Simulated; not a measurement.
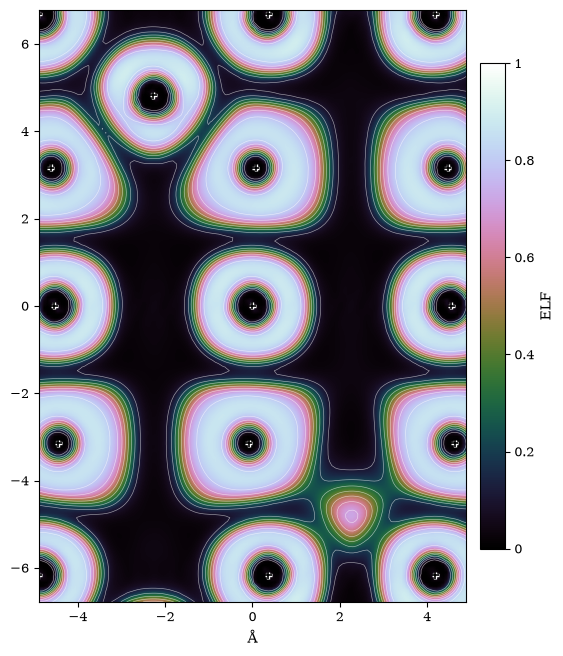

The electron localisation function on a plane through atoms (crosses mark nuclei in the plane).

All numbers below come from an electronic-structure code, DFT PBE, scalar-relativistic, plane waves, PAW.

Candidates:
A. BP, a = 4.55 Å, b = 4.55 Å, c = 4.55 Å, α = 90.00°, β = 90.00°, γ = 90.00°. Space group F-43m; a cell that goes back to a database of computed crystals (as listed there, or changed since), not necessarily the ambient phase.
B. Sn4HO8 (cell charge +1, with a compensating background) (cell with a defect), a = 5.81 Å, b = 5.81 Å, c = 5.81 Å, α = 108.08°, β = 108.08°, γ = 112.29°. 
C. Ba9S8 (cell with a defect), a = 9.09 Å, b = 9.09 Å, c = 9.09 Å, α = 60.00°, β = 60.00°, γ = 60.00°. 

Q: Which system is this?

A: Candidate C: Ba9S8 on the (011̄) plane of the calculation cell, which holds Ba and S. Ba–S (2.87 Å): the ELF peaks at about 0.85 in the valence shell of S, 0.8 Å from its nucleus, and drops to about 0.20 between the two atoms (no shared electron pair shows on this line). Ba–S (3.06 Å): the ELF peaks at about 0.85 in the valence shell of S, 0.8 Å from its nucleus, and drops to about 0.15 between the two atoms; no shared electron pair shows on this line.

Wall-clock times: PBE cell relaxation (2 atoms), 1.9 s; PBE relaxation (2 runs, 13 to 17 atoms), 21 to 33 s each. They ran on 4 threads of Intel Xeon 6975P-C (Granite Rapids) or Intel Xeon Platinum 8488C (Sapphire Rapids). The times give a sense of scale, and aren't a controlled comparison. The hosts were shared, so the times are rough. The program was a development build.
